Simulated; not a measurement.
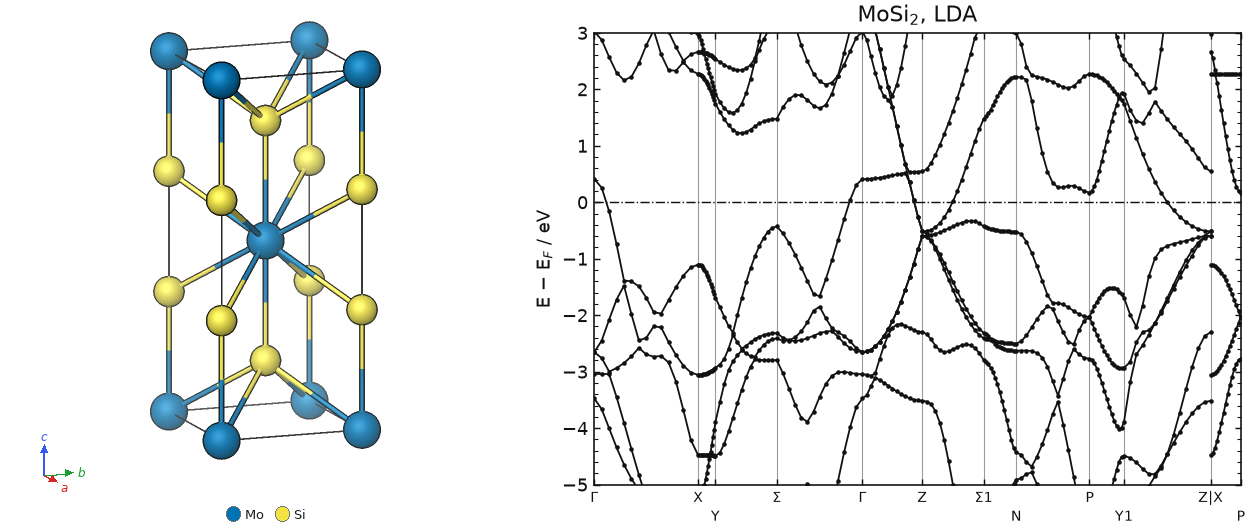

What does this figure show?

Band structure of MoSi2, space group I4/mmm (No. 139), 3 atoms in the primitive cell (a = 3.200 Å, c = 7.861 Å (tetragonal axes)), beside the structure. Level of theory: LDA, built-in PAW, no spin polarisation, no spin-orbit coupling, 12×12×12 k mesh, 420 eV cutoff, Fermi-Dirac smearing of 0.05 eV. Energies are counted from the Fermi level.

A metal: 2 bands cross the Fermi level along this path. Bands cross the Fermi level on Γ–X, Σ–Γ, Γ–Z, Z–Σ1 and Y1–Z, and not on X–Y, Y–Σ, Σ1–N, N–P, P–Y1 and X–P. At Y1 the nearest levels lie 1.69 eV below and 1.75 eV above the Fermi level.

The PAW data sets were made with another functional. The cell is at −6 GPa in this functional. In reduced coordinates of the cell that was run, X is (0, 0, 0.5), Y is (−0.083, 0.083, 0.5), Σ is (−0.291, 0.291, 0.291), Z is (0.5, 0.5, −0.5), Σ1 is (0.291, 0.709, −0.291), N is (0, 0.5, 0), P is (0.25, 0.25, 0.25) and Y1 is (0.5, 0.5, −0.083).

Run time: the LDA band structure behind this (3 atoms in its input) took 4.9 s of wall time on 2 threads of Arm Neoverse V1, with a peak memory of 0.37 GiB. The host was shared, so the time is rough. The program was a development build.
